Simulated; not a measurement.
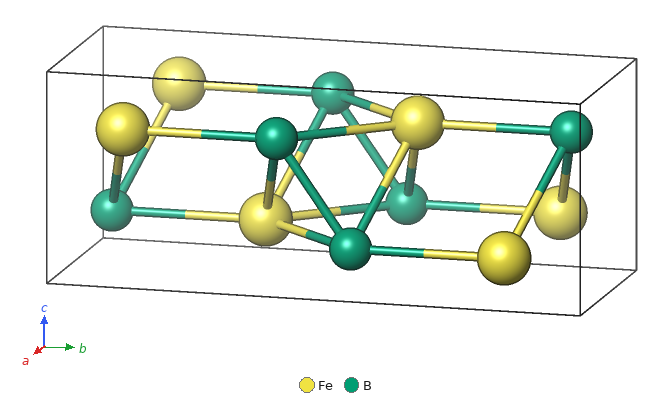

Shown here is a ball-and-stick view of the crystal, taken slightly off an axis. The parallelepiped is the conventional unit cell.

Cell dimensions are a = 2.89 Å, b = 7.51 Å, c = 2.95 Å, α = 90.00°, β = 90.00°, γ = 90.00°.

Formula?

Answer. FeB. The cell holds 4 Fe, 4 B, counting shared atoms by their share.

Identify the Bravais lattice.

Answer. Base-centred orthorhombic.

Name the space group.

Answer. Cmcm (No. 63), with Fe on 4c and B on 4c.

Does the bonding give isolated units, chains, sheets or a framework?

Answer. The bonds build a three-dimensional framework.

The model was built from a structure listed in the Materials Project. Earlier steps of the study, as a rule a relaxation of our own, may have changed the cell and positions, so they can lie some per cent off the listed ones. It was set up as input for a calculation with the program.

Timing: the PBE elastic-constant run behind this (4 atoms in its input) was stopped at its time limit after 21 min of wall time on one thread of Intel Xeon Platinum 8488C (Sapphire Rapids), with a peak memory of 1.4 GiB. The host was shared with other jobs. The program was a development build.
